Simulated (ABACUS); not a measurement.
## A series of single points on Pt

System: Pt (1 atom in the cell).
Method: Kohn-Sham DFT of a periodic cell, LDA-PW92, GBRV ultrasoft 1.5 LDA, no spin polarisation (ABACUS 3.10.1).

The 7 runs differ only in the geometry, by an even scaling of the cell at fixed fractional positions. The structure derives from an entry of the Crystallography Open Database.

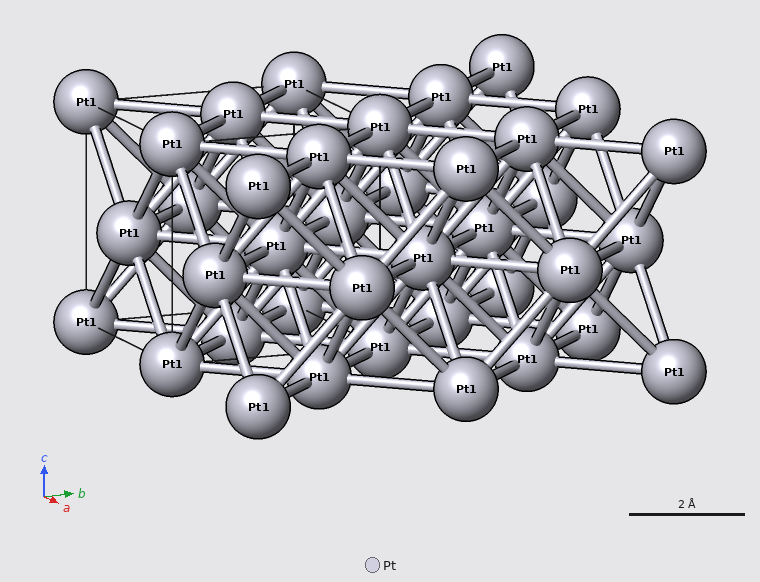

Figure 1. The structure of run 4 (ball-and-stick view of the cell 4 times as large as that of the calculation, set on its symmetry axes, repeated 2 × 2 × 1, seen slightly off an axis; atoms are numbered from 1 in the order of the input).

### The input of run 4
```
INPUT_PARAMETERS
suffix              Pt
calculation         scf
basis_type          pw
pseudo_dir          ./
symmetry            1
dft_functional      LDA_X+LDA_C_PW
ecutwfc             40
pseudo_rcut         10
nspin               1
nbands              12
ks_solver           dav
smearing_method     fd
smearing_sigma      0.00367493
scf_thr             1e-08
scf_nmax            100
mixing_type         broyden
mixing_beta         0.7
cal_force           1
cal_stress          1
ecutrho             320
kpar                4
```

### File STRU of run 4
```
ATOMIC_SPECIES
Pt 195.0840 pt_lda_v1.4.uspp.F.UPF

LATTICE_CONSTANT
1.8897261246

LATTICE_VECTORS
0.0000000000 1.9609000000 1.9609000000
1.9609000000 0.0000000000 1.9609000000
1.9609000000 1.9609000000 0.0000000000

ATOMIC_POSITIONS
Cartesian

Pt
0.0
1
0.0000000000 0.0000000000 0.0000000000 1 1 1
```

### File KPT of run 4
```
K_POINTS
0
Gamma
10 10 10 0 0 0
```

Command:
```bash
OMP_NUM_THREADS=1 mpirun -np 4 abacus > log
```

Lattice vectors (Å) and fractional positions of run 4:
```
   0.000000    1.960900    1.960900
   1.960900    0.000000    1.960900
   1.960900    1.960900    0.000000
Pt  0.000000  0.000000  0.000000
```

Run 3 differs from it as follows:
```diff
-0.0000000000 1.9609000000 1.9609000000
-1.9609000000 0.0000000000 1.9609000000
-1.9609000000 1.9609000000 0.0000000000
+0.0000000000 1.9477392008 1.9477392008
+1.9477392008 0.0000000000 1.9477392008
+1.9477392008 1.9477392008 0.0000000000
```

### Results, with one run withheld

```csv
run,volume per atom (Å³),"free energy per atom, from the lowest run given (meV)",pressure (GPa)
1,14.175,17.82,12.35
2,14.477,0.00,4.82
3,14.778,?,?
4,15.080,2.40,−7.61
5,15.381,19.80,−12.71
6,15.683,46.07,−17.17
7,15.985,80.29,−21.07
```

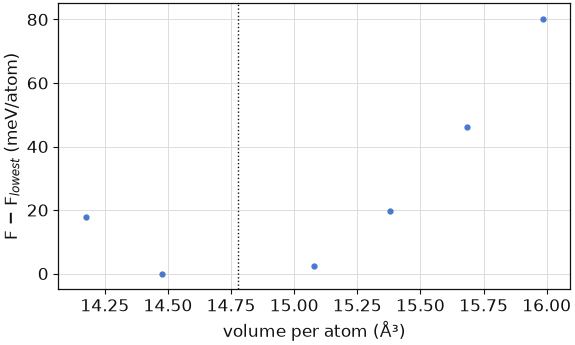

Figure 2. Free energy per atom of the runs given; the dotted line marks run 3.

Estimate the energy of run 3 from the others.

A cubic polynomial in V^(−2/3) (the Birch–Murnaghan form), fitted to the 6 runs given, misses them by at most 0.07 meV per atom. With x = V^(−2/3) − 0.16363 Å⁻², it reads F = 3.6654 − 6135.9 x + 1.1119e+06 x² + 4.6168e+06 x³ (meV per atom). At run 3 it gives −4.61 meV per atom, and the run itself gives −4.60. The slope of the fit gives a pressure −dF/dV of −0.79 GPa there, and the run prints −1.79 GPa. The two needn't agree exactly: the fit is approximate, and the printed stress is taken on a finite basis. The fit has its minimum at 14.740 Å³ per atom, where V d²F/dV² gives 307 GPa: the bulk modulus at this level, since symmetry fixes the shape and the positions.

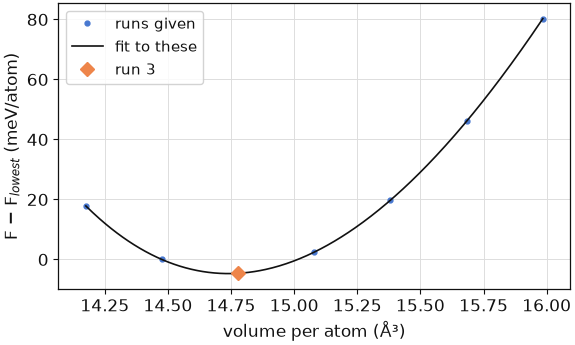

Figure 3. The fit and the withheld run.

### Some lines of the output (run 3)
```
[...]
                          Volume (Bohr^3) = 99.7284
                             Volume (A^3) = 14.7782
 E_Fermi        1.9090443337         25.9738806735
 E_Fermi        1.5952791942         21.7048869425
 E_Fermi        1.6856969012         22.9350829568
 E_Fermi        1.6788138143         22.8414337562
 E_Fermi        1.6797041108         22.8535468615
 E_KS(sigma->0) -210.8229844199      -2868.3938574763
 E_Fermi        1.6797663023         22.8543930191
 final etot is -2868.3995198 eV
 EFERMI = 22.854393019 eV
 TOTAL-PRESSURE: -17.935771 KBAR
 !FINAL_ETOT_IS -2868.3995198325542333 eV
```

Notes: Spin–orbit coupling is left out, which matters for Pt.

Run times: 7 timed runs behind this (LDA-PW92 equation of state) took 2.8 to 2.9 s of wall time each (median 2.9 s), on 4 MPI ranks of Intel Xeon Platinum 8488C (Sapphire Rapids). The hosts were shared, so the times are rough.
